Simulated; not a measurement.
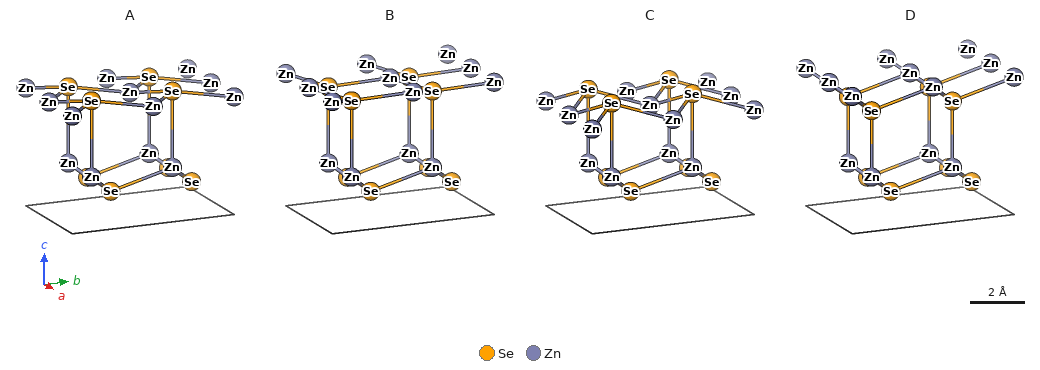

4 geometries from one constrained relaxation of a slab of composition ZnSe (cut from the F-43m phase), in shuffled order. Style: ball-and-stick. Shown: the cell of the calculation, outlined in the plane, without the vacuum (origin shifted), slightly off an axis.

Case: clean slab, lower planes held. The slab is the (1 1 1) face of ZnSe. 8 atoms are held fixed.

The calculation used an electronic-structure code, DFT PBE, scalar-relativistic, plane waves, PAW. Settings: plane-wave cutoff 420 eV; k-point mesh 2 × 2 × 1; occupations gaussian; smearing width 0.05 eV; no spin polarisation; dipole correction; atoms relaxed in a fixed cell; force threshold 0.03 eV/Å; at most 70 steps.

Put them in the order of the run, from the start to the converged end.

D, B, A, C. They are steps 0, 4, 8, 13, at +1.640 eV per cell of the calculation, +0.554 eV per cell of the calculation, +0.343 eV per cell of the calculation relative to the last. After 13 geometry steps the energy has fallen by 1.640 eV per cell of the calculation. The largest force component left free by the constraints goes from 1.5 to 0.00086 eV/Å. The forces were under the threshold at step 5 (counted from 0), but the run went on from there. The largest moves, 1.22 Å, are those of Zn atoms. By element the largest moves are Zn 1.22 Å, Se 0.28 Å. The lattice vectors keep their values. Some distances before and after: Se–Zn 2.482 → 2.761 Å, Se–Zn 2.482 → 2.435 Å. Among the angles between lasting bonds that change: Zn–Se–Zn 109.5° → 73.9°, Zn–Se–Zn 109.5° → 112.7°, Se–Zn–Se 109.5° → 112.7°.

Cost: a run of the PBE relaxation behind this (16 atoms in its input) took 97 s (wall time) on 4 threads of Arm Neoverse V1, with a peak memory of 1.8 GiB. Command: `dft run input.yaml --threads 4 --pin off --max-ram 10240MiB --backend cpu --events-out ev --progress --plain --runs-dir out`. The host was shared, and the program was a development build.
